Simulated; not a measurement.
Geometry relaxation of CaO (part 1 of 3)

The run: geometry relaxation of CaO (slab, 24 atoms in the cell). Method and program: DFT PBE, scalar-relativistic, plane waves, PAW, no spin polarisation.

The structure derives from an entry of the Crystallography Open Database. The input holds or restrains some coordinates. It belongs to a series of runs on one base structure; here: clean slab, lower planes held.

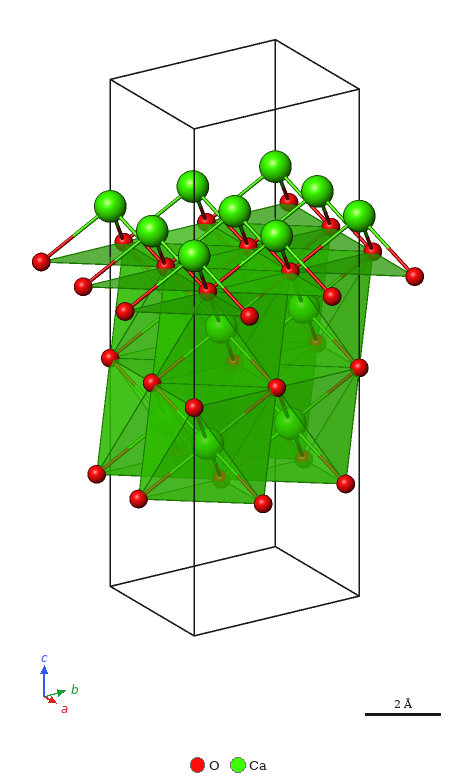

Figure 1. The starting structure (polyhedral view of the cell of the calculation, with the vacuum cut short, seen slightly off an axis; polyhedra are completed across the faces of the cell). An atom can appear more than once, as a periodic image.

### Summary

```csv
quantity,value
outcome,converged under the restraints of the input
electrons treated,192
free energy,−28630.6962 eV
"work function, top face",3.94 eV
"work function, bottom face",9.50 eV
Fermi energy,−0.608 eV
gap on the k-point mesh,none (metallic)
final volume,928.61 Å³
work function (upper face),3.94 eV
"largest force (length of the vector) at the end, held atoms and coordinates included",3.535 eV/Å
hardware,"4 threads of Intel Xeon (Sapphire Rapids), 16 GiB of memory available, shared host"
wall time,81 s (CPU time 5 min)
peak memory,1.7 GiB
```

The electronic state found may not be the lowest one. Notes on the run: a screening estimate came out negative during mixing; the exchange-correlation potential is rough where the density is thin.

### Input file
```yaml
crystal:
  lattice:
    - [6.8319513296, 0.0, 0.0]
    - [-3.4159756648, 5.9166434088, 0.0]
    - [0.0, 0.0, 22.9728311271]
  atoms:
    - { symbol: O, position: [0.1666666667, 0.3333333333, 0.3482374443] }
    - { symbol: O, position: [0.1666666667, 0.8333333333, 0.3482374443] }
    - { symbol: O, position: [0.6666666667, 0.3333333333, 0.3482374443] }
    - { symbol: O, position: [0.6666666667, 0.8333333333, 0.3482374443] }
    - { symbol: Ca, position: [0.3333333333, 0.1666666667, 0.4089424666] }
    - { symbol: Ca, position: [0.3333333333, 0.6666666667, 0.4089424666] }
    - { symbol: Ca, position: [0.8333333333, 0.1666666667, 0.4089424666] }
    - { symbol: Ca, position: [0.8333333333, 0.6666666667, 0.4089424666] }
    - { symbol: O, position: [0.5, 0.5, 0.4696474889] }
    - { symbol: O, position: [0.5, 0.0, 0.4696474889] }
    - { symbol: O, position: [0.0, 0.5, 0.4696474889] }
    - { symbol: O, position: [0.0, 0.0, 0.4696474889] }
    - { symbol: Ca, position: [0.6666666667, 0.3333333333, 0.5303525111] }
    - { symbol: Ca, position: [0.6666666667, 0.8333333333, 0.5303525111] }
    - { symbol: Ca, position: [0.1666666667, 0.3333333333, 0.5303525111] }
    - { symbol: Ca, position: [0.1666666667, 0.8333333333, 0.5303525111] }
    - { symbol: O, position: [0.8333333333, 0.6666666667, 0.5910575334] }
    - { symbol: O, position: [0.8333333333, 0.1666666667, 0.5910575334] }
    - { symbol: O, position: [0.3333333333, 0.6666666667, 0.5910575334] }
    - { symbol: O, position: [0.3333333333, 0.1666666667, 0.5910575334] }
    - { symbol: Ca, position: [0.0, 0.5, 0.6517625557] }
    - { symbol: Ca, position: [0.0, 0.0, 0.6517625557] }
    - { symbol: Ca, position: [0.5, 0.5, 0.6517625557] }
    - { symbol: Ca, position: [0.5, 0.0, 0.6517625557] }
basis:
  ecutwfc: 420
kpoints:
  mp_grid: { grid: [3, 3, 1] }
hamiltonian:
  xc: pbe
scf:
  occupations: { method: gaussian, width: 0.05 }
output:
  forces: true
  eigenvalues: true
  write_density: true
  write_potential: true
  elf: true
  volumetric_format: npy
relax:
  adjacent_minimum: "off"
  f_tol: 0.03
  max_steps: 70
  constraints: [{ sites: [0, 1, 2, 3, 4, 5, 6, 7, 8, 9, 10, 11] }]
efield:
  axis: 3
  dipole_correction: true
  ramp_width: 0.04
```

Command:
```bash
dft run input.yaml --threads 4 --pin off --max-ram 12288MiB --backend cpu --events-out ev --progress --plain --runs-dir out
```

### The program's output
```
Engine: dft, x86_64-unknown-linux-gnu
Pseudopotentials: kind: paw
Pseudopotential: O, paw, valence charge 6, recommended cutoff 420 eV (normal), O.paw
Pseudopotential: Ca, paw, valence charge 10, recommended cutoff 420 eV (normal), Ca.paw
Functional definition: PBE
  parameter kappa = 0.804
  parameter beta = 0.06672455060314922
  exchange = pbe_x(kappa = kappa, mu = beta*pi^2/3)
  correlation = pbe_c(beta = beta)
Crystal: 24 atoms, lattice volume = 928.613 Å³
Basis set: ecut = 420 eV, 18221 PW (Γ), exchange–correlation on 96×96×320 points (8 copies of the dense FFT grid, shifted against one another)
Bands: 120, of which v1, the nominal top of the filled ones, is band 96 counted from 1 (95 counted from 0)
Symmetry: 24 space group operations
Space group: P3m1 (ITA 156), of the structure as read, at distance tolerance 9.8e-5 Å
k-points: 3 of 9 (time reversal used)
Non-local potential: O, projectors of the file, l = 0: 2, l = 1: 2, l = 2: 1
Non-local potential: Ca, projectors of the file, l = 0: 3, l = 1: 2, l = 2: 2
PAW form: soft (Blöchl's): semilocal exchange-correlation on the pseudo side does not see the compensation charge
PAW one-centre angular grid: O, 110 points (default); XC on 64 Gauss nodes
PAW one-centre angular grid: Ca, 110 points (default); XC on 64 Gauss nodes
Initial density: superposition of atomic densities (neutral atoms: chi_scale 0, normalization atom), corrected by the library's trained network
Initial wavefunctions: pseudopotential atomic-orbital guess
Functional: x = pbe(κ = 0.804, μ = 0.2195149727645171), c = pbe(β = 0.06672455060314922)
SCF iter   1: F=—  HF=-28630.544276 eV  |F-HF|=—  |Δ(HF+E_count)|=         —  Δρ=2.03e-2  dr2=4.03e1  ethr=1.77e-3  p=1.190 e·Å  D=2.32e-1 V/Å  ΔV_dip=-5.33 eV  dr2_dipole=2.15e1  V_vac-E_F(+/−)=4.01/9.34 eV  ⟨swp⟩=15.7  Hψ=2526  notcnv=0  defer=30
efield: sawtooth ramp at fractional position 0.9800 (placed from the atoms, in the widest stretch of the axis that holds none; the zero of the levels goes with the place), width 0.0400; the density the first Hamiltonian is built on has a dipole p = 1.190 e·Å; the dipole correction subtracts the counter field D = 2.32e-1 V/Å, which shifts the + side's vacuum level by -5.33 eV against the − side's; the planar-averaged density in the ramp window peaks in size at 4.4e-5 e/Å³
preconditioner: auto → LDOS  [insulator: Δε(μ)=0.086 eV  Ē_g=15.145 eV  σ=0.050 eV  W_gap=0.73  n_scr=134 (ndim 8)  ℏωp=15.8 eV  f_vac=0.543  D(μ)=16.29/eV (n_scr^D=78)  ε∞_Penn≈2.1  β→1.0]
SCF iter   2: F=—  HF=-29567.434687 eV  |F-HF|=—  |Δ(HF+E_count)|=    9.37e2  Δρ=4.10e-1  dr2=2.68e4  ethr=1.77e-3  p=7.702 e·Å  D=1.50e0 V/Å  ΔV_dip=-34.48 eV  dr2_dipole=1.98e4  V_vac-E_F(+/−)=-6.53/27.95 eV  ⟨swp⟩=35.3  Hψ=6549  notcnv=0  defer=35  recentre
SCF iter   3: F=—  HF=-28630.073623 eV  |F-HF|=—  |Δ(HF+E_count)|=    9.37e2  Δρ=1.11e-2  dr2=4.04e0  ethr=1.77e-3  p=1.299 e·Å  D=2.53e-1 V/Å  ΔV_dip=-5.81 eV  dr2_dipole=2.26e0  V_vac-E_F(+/−)=3.58/9.39 eV  ⟨swp⟩=12.0  Hψ=2367  notcnv=0  defer=32
SCF iter   4: F=—  HF=-28630.006500 eV  |F-HF|=—  |Δ(HF+E_count)|=   6.71e-2  Δρ=2.92e-3  dr2=7.39e-1  ethr=1.77e-3  p=1.263 e·Å  D=2.46e-1 V/Å  ΔV_dip=-5.65 eV  dr2_dipole=2.53e-1  V_vac-E_F(+/−)=3.73/9.39 eV  ⟨swp⟩=1.0  Hψ=414  notcnv=0  defer=32
SCF iter   5: F=—  HF=-28630.011881 eV  |F-HF|=—  |Δ(HF+E_count)|=   5.38e-3  Δρ=7.59e-3  dr2=5.04e0  ethr=3.85e-4  p=1.255 e·Å  D=2.44e-1 V/Å  ΔV_dip=-5.62 eV  dr2_dipole=2.91e0  V_vac-E_F(+/−)=3.81/9.42 eV  ⟨swp⟩=2.3  Hψ=615  notcnv=0  defer=45  recentre
SCF iter   6: F=—  HF=-28630.028459 eV  |F-HF|=—  |Δ(HF+E_count)|=   1.66e-2  Δρ=6.32e-3  dr2=3.26e0  ethr=3.85e-4  p=1.267 e·Å  D=2.47e-1 V/Å  ΔV_dip=-5.67 eV  dr2_dipole=1.62e0  V_vac-E_F(+/−)=3.70/9.36 eV  ⟨swp⟩=2.0  Hψ=470  notcnv=0  defer=45
SCF iter   7: F=—  HF=-28630.023421 eV  |F-HF|=—  |Δ(HF+E_count)|=   5.04e-3  Δρ=6.04e-3  dr2=3.33e0  ethr=3.85e-4  p=1.252 e·Å  D=2.44e-1 V/Å  ΔV_dip=-5.60 eV  dr2_dipole=1.73e0  V_vac-E_F(+/−)=3.78/9.38 eV  ⟨swp⟩=2.3  Hψ=325  notcnv=0  defer=45
SCF iter   8: F=—  HF=-28629.977257 eV  |F-HF|=—  |Δ(HF+E_count)|=   4.62e-2  Δρ=4.30e-3  dr2=2.07e0  ethr=3.85e-4  p=1.235 e·Å  D=2.41e-1 V/Å  ΔV_dip=-5.53 eV  dr2_dipole=1.11e0  V_vac-E_F(+/−)=3.88/9.41 eV  ⟨swp⟩=1.3  Hψ=318  notcnv=0  defer=45
SCF iter   9: F=—  HF=-28629.964091 eV  |F-HF|=—  |Δ(HF+E_count)|=   1.32e-2  Δρ=1.72e-3  dr2=2.31e-1  ethr=3.85e-4  p=1.221 e·Å  D=2.38e-1 V/Å  ΔV_dip=-5.47 eV  dr2_dipole=1.23e-1  V_vac-E_F(+/−)=3.97/9.44 eV  ⟨swp⟩=1.0  Hψ=315  notcnv=0  defer=45
SCF iter  10: F=—  HF=-28629.967635 eV  |F-HF|=—  |Δ(HF+E_count)|=   3.54e-3  Δρ=2.66e-3  dr2=8.12e-1  ethr=1.20e-4  p=1.212 e·Å  D=2.36e-1 V/Å  ΔV_dip=-5.43 eV  dr2_dipole=4.57e-1  V_vac-E_F(+/−)=4.01/9.43 eV  ⟨swp⟩=1.3  Hψ=420  notcnv=0  defer=45  recentre
SCF iter  11: F=—  HF=-28629.963272 eV  |F-HF|=—  |Δ(HF+E_count)|=   4.36e-3  Δρ=6.41e-4  dr2=2.40e-2  ethr=1.20e-4  p=1.217 e·Å  D=2.37e-1 V/Å  ΔV_dip=-5.45 eV  dr2_dipole=1.16e-2  V_vac-E_F(+/−)=4.00/9.44 eV  ⟨swp⟩=1.0  Hψ=315  notcnv=0  defer=45
SCF iter  12: F=—  HF=-28629.962721 eV  |F-HF|=—  |Δ(HF+E_count)|=   5.51e-4  Δρ=1.56e-4  dr2=5.59e-3  ethr=1.25e-5  p=1.219 e·Å  D=2.38e-1 V/Å  ΔV_dip=-5.46 eV  dr2_dipole=3.15e-3  V_vac-E_F(+/−)=3.99/9.45 eV  ⟨swp⟩=1.3  Hψ=385  notcnv=0  defer=45
SCF iter  13: F=—  HF=-28629.962450 eV  |F-HF|=—  |Δ(HF+E_count)|=   2.71e-4  Δρ=2.22e-4  dr2=6.52e-3  ethr=2.91e-6  p=1.220 e·Å  D=2.38e-1 V/Å  ΔV_dip=-5.46 eV  dr2_dipole=3.60e-3  V_vac-E_F(+/−)=3.98/9.45 eV  ⟨swp⟩=1.3  Hψ=316  notcnv=0  defer=45
SCF iter  14: F=—  HF=-28629.962441 eV  |F-HF|=—  |Δ(HF+E_count)|=   8.99e-6  Δρ=6.69e-5  dr2=1.72e-4  ethr=2.91e-6  p=1.221 e·Å  D=2.38e-1 V/Å  ΔV_dip=-5.47 eV  dr2_dipole=1.00e-4  V_vac-E_F(+/−)=3.98/9.45 eV  ⟨swp⟩=1.0  Hψ=315  notcnv=0  defer=45
SCF iter  15: F=—  HF=-28629.962460 eV  |F-HF|=—  |Δ(HF+E_count)|=   1.91e-5  Δρ=5.72e-5  dr2=7.26e-5  ethr=8.93e-8  p=1.221 e·Å  D=2.38e-1 V/Å  ΔV_dip=-5.47 eV  dr2_dipole=3.68e-5  V_vac-E_F(+/−)=3.98/9.45 eV  ⟨swp⟩=2.0  Hψ=379  notcnv=0  defer=45
SCF iter  16: F=-28629.962461 eV  HF=-28629.962462 eV  |F-HF|=7.07e-7  |Δ(HF+E_count)|=   1.65e-6  Δρ=1.43e-5  dr2=1.81e-6  ethr=1.17e-8  p=1.221 e·Å  D=2.38e-1 V/Å  ΔV_dip=-5.46 eV  dr2_dipole=1.91e-8  V_vac-E_F(+/−)=3.98/9.45 eV  ⟨swp⟩=38.7  Hψ=4790  notcnv=0
SCF 1 converged in 16 iterations: F = -28629.962461 eV  dr2 = 1.81e-6
  greatest PAW one-centre occupation: 0.996 electrons in one spin orbital (limit 2), on the Ca atom at site 23 (counted from 0), in its partial waves of l = 0
relax step   1: F+E_penalty+E_count = -28629.96246088 eV  Δ(F+E_penalty+E_count) = +0.000e0 eV  max|allowed force component| = 1.449e0 eV/Å  Δτ_max = 0.0000 Å  (16 SCF iters, dr2 threshold 2.25e-5 eV, accepted)
Initial density: handed on by an earlier stage of this run
Initial wavefunctions: those handed on with the density
iter 1 solved again at ethr=1.96e-3 eV; its pass at ethr=3.10e-3 eV (dr2=3.77e0 eV) is discarded
SCF iter   1: F=—  HF=-28630.720648 eV  |F-HF|=—  |Δ(HF+E_count)|=         —  Δρ=8.31e-3  dr2=3.70e0  ethr=1.96e-3  p=1.221 e·Å  D=2.38e-1 V/Å  ΔV_dip=-5.46 eV  dr2_dipole=1.81e0  V_vac-E_F(+/−)=3.99/9.45 eV  ⟨swp⟩=1.0  Hψ=1411  notcnv=0  defer=34
efield: sawtooth ramp at fractional position 0.9800 (handed on by an earlier solve), width 0.0400; the density the first Hamiltonian is built on has a dipole p = 1.221 e·Å; the dipole correction subtracts the counter field D = 2.38e-1 V/Å, which shifts the + side's vacuum level by -5.46 eV against the − side's; the planar-averaged density in the ramp window peaks in size at 1.8e-6 e/Å³
preconditioner: auto → LDOS  [insulator: Δε(μ)=0.078 eV  Ē_g=15.202 eV  σ=0.050 eV  W_gap=0.57  n_scr=134 (ndim 8)  ℏωp=15.8 eV  f_vac=0.547  D(μ)=42.70/eV (n_scr^D=386)  ε∞_Penn≈2.1  β→1.0]
SCF iter   2: F=—  HF=-28630.652865 eV  |F-HF|=—  |Δ(HF+E_count)|=   6.78e-2  Δρ=7.30e-3  dr2=1.01e0  ethr=1.93e-3  p=1.236 e·Å  D=2.41e-1 V/Å  ΔV_dip=-5.54 eV  dr2_dipole=3.73e-1  V_vac-E_F(+/−)=3.96/9.49 eV  ⟨swp⟩=2.0  Hψ=397  notcnv=0  defer=34
SCF iter   3: F=—  HF=-28630.626992 eV  |F-HF|=—  |Δ(HF+E_count)|=   2.59e-2  Δρ=4.17e-3  dr2=5.98e-1  ethr=5.28e-4  p=1.230 e·Å  D=2.40e-1 V/Å  ΔV_dip=-5.50 eV  dr2_dipole=2.77e-1  V_vac-E_F(+/−)=3.94/9.45 eV  ⟨swp⟩=2.3  Hψ=452  notcnv=0  defer=45
SCF iter   4: F=—  HF=-28630.669599 eV  |F-HF|=—  |Δ(HF+E_count)|=   4.26e-2  Δρ=1.06e-2  dr2=1.13e1  ethr=3.11e-4  p=1.252 e·Å  D=2.44e-1 V/Å  ΔV_dip=-5.60 eV  dr2_dipole=6.14e0  V_vac-E_F(+/−)=3.88/9.49 eV  ⟨swp⟩=2.0  Hψ=501  notcnv=0  defer=49  recentre
SCF iter   5: F=—  HF=-28630.611465 eV  |F-HF|=—  |Δ(HF+E_count)|=   5.81e-2  Δρ=2.45e-3  dr2=4.77e-1  ethr=3.11e-4  p=1.232 e·Å  D=2.40e-1 V/Å  ΔV_dip=-5.52 eV  dr2_dipole=2.49e-1  V_vac-E_F(+/−)=3.95/9.47 eV  ⟨swp⟩=1.7  Hψ=313  notcnv=0  defer=49
SCF iter   6: F=—  HF=-28630.607414 eV  |F-HF|=—  |Δ(HF+E_count)|=   4.05e-3  Δρ=2.66e-3  dr2=4.95e-2  ethr=2.48e-4  p=1.245 e·Å  D=2.43e-1 V/Å  ΔV_dip=-5.57 eV  dr2_dipole=1.61e-2  V_vac-E_F(+/−)=3.92/9.49 eV  ⟨swp⟩=2.0  Hψ=432  notcnv=0  defer=49
SCF iter   7: F=—  HF=-28630.601779 eV  |F-HF|=—  |Δ(HF+E_count)|=   5.64e-3  Δρ=7.29e-4  dr2=1.02e-2  ethr=2.58e-5  p=1.241 e·Å  D=2.42e-1 V/Å  ΔV_dip=-5.55 eV  dr2_dipole=4.58e-3  V_vac-E_F(+/−)=3.93/9.49 eV  ⟨swp⟩=2.0  Hψ=418  notcnv=0  defer=49
SCF iter   8: F=—  HF=-28630.601592 eV  |F-HF|=—  |Δ(HF+E_count)|=   1.86e-4  Δρ=3.33e-4  dr2=7.83e-3  ethr=5.30e-6  p=1.240 e·Å  D=2.42e-1 V/Å  ΔV_dip=-5.55 eV  dr2_dipole=3.96e-3  V_vac-E_F(+/−)=3.94/9.49 eV  ⟨swp⟩=1.7  Hψ=327  notcnv=0  defer=49
SCF iter   9: F=—  HF=-28630.601588 eV  |F-HF|=—  |Δ(HF+E_count)|=   4.77e-6  Δρ=2.40e-4  dr2=9.44e-3  ethr=4.08e-6  p=1.241 e·Å  D=2.42e-1 V/Å  ΔV_dip=-5.56 eV  dr2_dipole=5.11e-3  V_vac-E_F(+/−)=3.94/9.50 eV  ⟨swp⟩=2.0  Hψ=384  notcnv=0  defer=49
SCF iter  10: F=—  HF=-28630.601547 eV  |F-HF|=—  |Δ(HF+E_count)|=   4.11e-5  Δρ=1.09e-4  dr2=2.65e-4  ethr=4.08e-6  p=1.242 e·Å  D=2.42e-1 V/Å  ΔV_dip=-5.56 eV  dr2_dipole=9.66e-5  V_vac-E_F(+/−)=3.94/9.50 eV  ⟨swp⟩=1.7  Hψ=315  notcnv=0  defer=49
SCF iter  11: F=—  HF=-28630.601560 eV  |F-HF|=—  |Δ(HF+E_count)|=   1.31e-5  Δρ=1.33e-4  dr2=1.42e-3  ethr=1.38e-7  p=1.242 e·Å  D=2.42e-1 V/Å  ΔV_dip=-5.56 eV  dr2_dipole=7.46e-4  V_vac-E_F(+/−)=3.94/9.50 eV  ⟨swp⟩=2.0  Hψ=474  notcnv=0  defer=49
SCF iter  12: F=—  HF=-28630.601558 eV  |F-HF|=—  |Δ(HF+E_count)|=   2.02e-6  Δρ=3.51e-5  dr2=2.10e-4  ethr=1.38e-7  p=1.242 e·Å  D=2.42e-1 V/Å  ΔV_dip=-5.56 eV  dr2_dipole=1.19e-4  V_vac-E_F(+/−)=3.94/9.50 eV  ⟨swp⟩=1.0  Hψ=311  notcnv=0  defer=49
SCF iter  13: F=-28630.601558 eV  HF=-28630.601558 eV  |F-HF|=5.34e-7  |Δ(HF+E_count)|=   5.39e-7  Δρ=1.02e-5  dr2=8.69e-7  ethr=5.21e-8  p=1.242 e·Å  D=2.42e-1 V/Å  ΔV_dip=-5.56 eV  dr2_dipole=1.12e-7  V_vac-E_F(+/−)=3.94/9.50 eV  ⟨swp⟩=26.7  Hψ=3854  notcnv=0
SCF 2 converged in 13 iterations: F = -28630.601558 eV  dr2 = 8.69e-7
[... from here on the iterations of each SCF are left out, up to the last one ...]
```
